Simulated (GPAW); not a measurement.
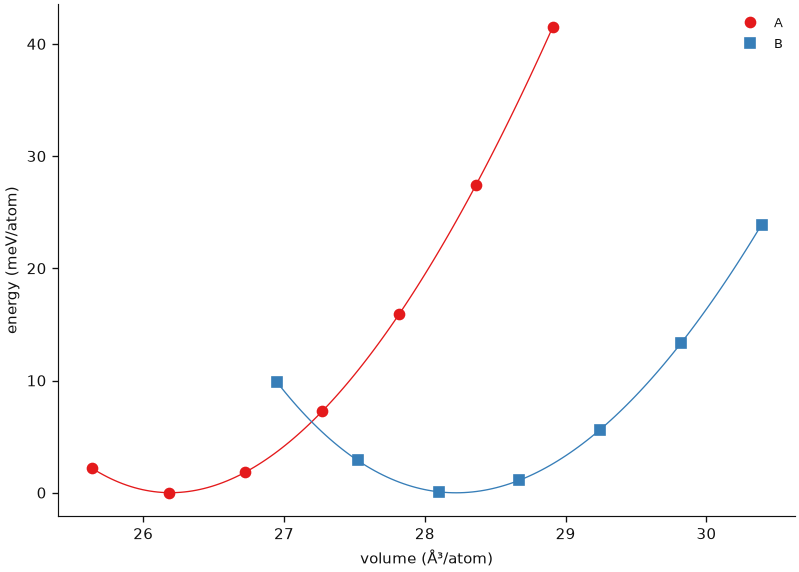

The figure compares two calculations of the energy against volume, each curve from its own zero. The first is for SnSe, space group Fm-3m (No. 225).

The cell holds 2 atoms.

Calculation (GPAW 26.7.0): PAW DFT in plane waves, on a grid or in atomic orbitals, no spin polarisation; energies at scaled volumes of the given cell, shape and fractions fixed, counted from the fit's minimum, third-order Birch-Murnaghan fit. Level: PBEsol.

| setting | value |
| --- | --- |
| k mesh | 8×8×8 |
| occupations | Fermi–Dirac |
| smearing width | 0.05 eV |
| potentials | PAW data sets made by gpaw setup for the functional |
| wave cutoff | 600 eV |
| program settings | basis pw |

In the second, Sn is replaced by Pb on all its sites, which gives PbSe in the same structure. The second calculation uses k mesh 6×6×6.

Which of A and B is the second calculation, and what did the change do?

B. The equilibrium volume rises from 26.19 to 28.22 Å³/atom (+7.8 %) and the bulk modulus falls from 56.5 to 51.4 GPa (−9.0 %).

For PbSe, limits of the calculation: spin-orbit coupling left out, heavy elements.

V0 and the bulk modulus come from third-order Birch–Murnaghan fits.

Cost: of two timed runs behind this (PBEsol equation of state; inputs of 2 atoms), the shorter took 42 s of wall time and the longer 99 s, on one thread of AMD EPYC 9R14 (Zen 4) or Arm Neoverse V2. The hosts were shared with other jobs.
